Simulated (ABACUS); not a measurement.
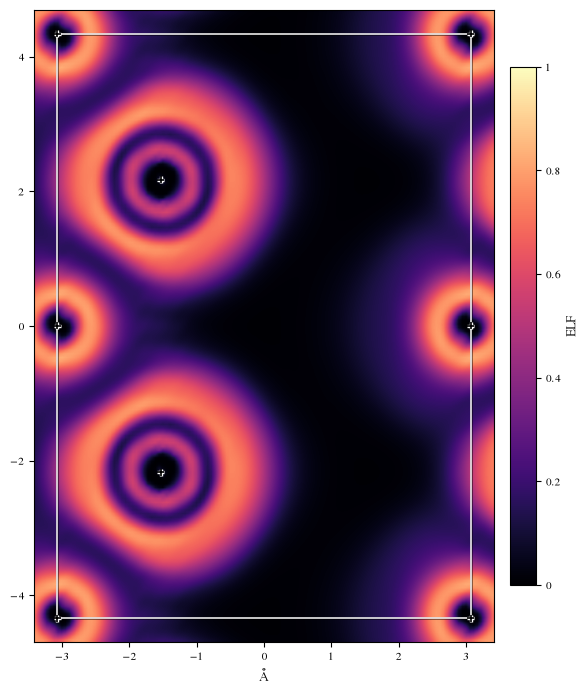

The ELF on a plane through atoms (crosses mark nuclei in the plane).

These are results of Kohn-Sham DFT of a periodic cell, PBEsol, PseudoDojo NC SR 0.4.1 PBEsol standard (ABACUS 3.10.1), not measurements.

Candidates:
A. AlN, a = 3.11 Å, b = 3.11 Å, c = 4.98 Å, α = 90.00°, β = 90.00°, γ = 120.00°. Space group P6₃mc.
B. CdSe, a = 6.14 Å, b = 6.14 Å, c = 6.14 Å, α = 90.00°, β = 90.00°, γ = 90.00°. Space group F-43m; a cell that goes back to a database of computed crystals (as listed there, or changed since), not necessarily the ambient phase.

Question: Which candidate gave the map?

Answer: Candidate B: CdSe on the (110) plane of the conventional cell, which holds Cd and Se. Cd–Se (2.66 Å): the ELF is about 0.40 at the midpoint and 0.15 at its lowest between the atoms.

Time and hardware: of two timed runs behind this (PBEsol single point; inputs of 2 to 4 atoms), the shorter took 11 s of wall time and the longer 16 s, on 4 MPI ranks of Intel Xeon 6975P-C (Granite Rapids). The hosts were shared with other jobs, which can slow a run.
